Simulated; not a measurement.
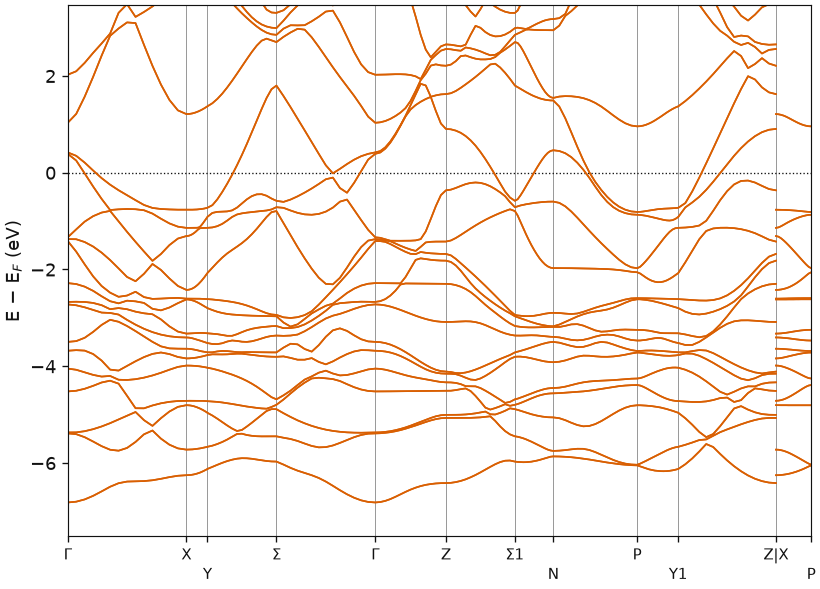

Band structure of CaPd₂As₂, space group I4/mmm, 5 atoms in the primitive cell (a = 4.310 Å, c = 10.227 Å (tetragonal axes)). Level of theory: r2SCAN, built-in PAW, spin-orbit coupling, no magnetisation, 7×7×7 k mesh, 500 eV cutoff, Fermi-Dirac smearing of 0.05 eV. Energies are counted from the Fermi level.

A metal: bands cross the Fermi level along this path. At N the nearest levels lie 0.60 eV below and 0.46 eV above the Fermi level.

The PAW data sets were made with another functional. The k mesh is thin for a metal, so its Fermi level is uncertain. The cell is a database's computed one. Bands are joined in order of energy, so crossings between the computed points show as kinks or gaps. In reduced coordinates of the cell that was run, X is (0, 0, 0.5), Y is (−0.089, 0.089, 0.5), Σ is (−0.294, 0.294, 0.294), Z is (0.5, 0.5, −0.5), Σ1 is (0.294, 0.706, −0.294), N is (0, 0.5, 0), P is (0.25, 0.25, 0.25) and Y1 is (0.5, 0.5, −0.089).

The r2SCAN band structure with spin-orbit coupling behind this (5 atoms in its input) needed 2.4 min (wall time) on 2 threads of Intel Xeon 6975P-C (Granite Rapids), with a peak memory of 2.4 GiB. The host was shared with other jobs. The program was a development build.
